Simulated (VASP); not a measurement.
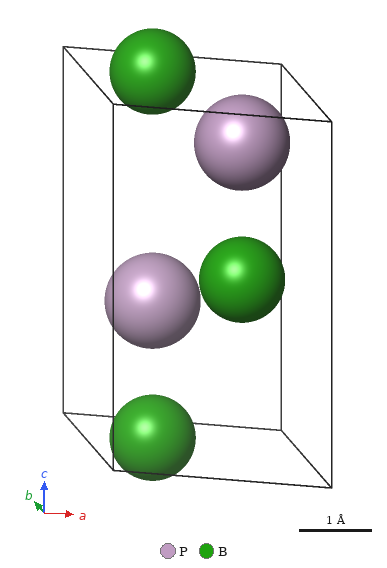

BP, wurtzite, space group P6₃mc (No. 186), a = 3.188 Å, b = 3.188 Å, c = 5.290 Å, α = 90.00°, β = 90.00°, γ = 120.00°. Spheres-only drawing of the structure, looking slightly off an axis. The wireframe shows the conventional unit cell. The cell is a structure listed in the Materials Project. Other forms of this composition are known.

One fixed geometry was run with a growing share of exact exchange in a hybrid functional. Alike in all runs: VASP 6.6.1; functional PBE0(alpha); VASP's PAW PBE potentials, release 64 (P, B); cutoff 520 eV; k mesh 5 × 5 × 3 on the run's cell of 4 atoms; occupations fermi-dirac, width 0.05 eV; no spin polarisation; no spin-orbit coupling.

| share of exact exchange | gap (eV) | pressure (GPa) |
| --- | --- | --- |
| 0.05 | 1.61 | 1.0 |
| 0.10 | 1.91 | 0.4 |
| 0.15 | 2.20 | -0.3 |
| 0.20 | 2.50 | -0.9 |
| 0.25 | 2.80 | -1.5 |
| 0.30 | 3.11 | -2.1 |
| 0.40 | ? | ? |
| 0.50 | 4.35 | -4.4 |

Fit a straight line to the gaps given and fill in the missing row.

Answer. The line is gap = 1.29 eV + 6.08 eV × share, which gives 3.72 eV at 0.40. The run gave 3.72 eV and a pressure of -3.3 GPa.

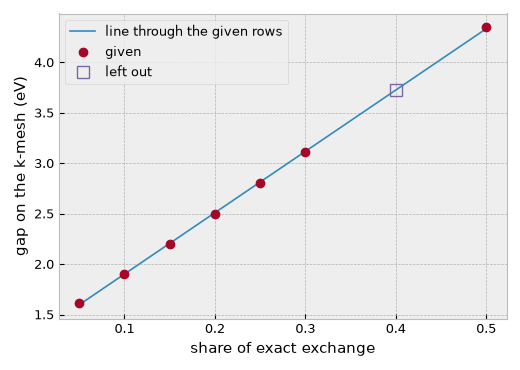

Gap against the share of exact exchange. Gaps are the least found on the k-mesh; a mesh with odd divisions misses some points on the zone boundary, so where the band edges lie there the true gap is smaller.

Caveat: the k mesh is coarse (spacing up to 0.46 Å⁻¹), so the values aren't converged, least of all with exact exchange; the PAW data sets were made with another functional, which shifts forces and pressure a little.

Time and hardware: 8 timed runs behind this (PBE0(alpha) single point; inputs of 4 atoms) needed 2.9 to 4.4 min of wall time each (median 3.8 min), on one MPI rank of Intel Xeon Platinum 8375C (Ice Lake). Launch command: `mpirun -np 1 vasp_std > vasp.out`. The hosts were shared with other jobs.
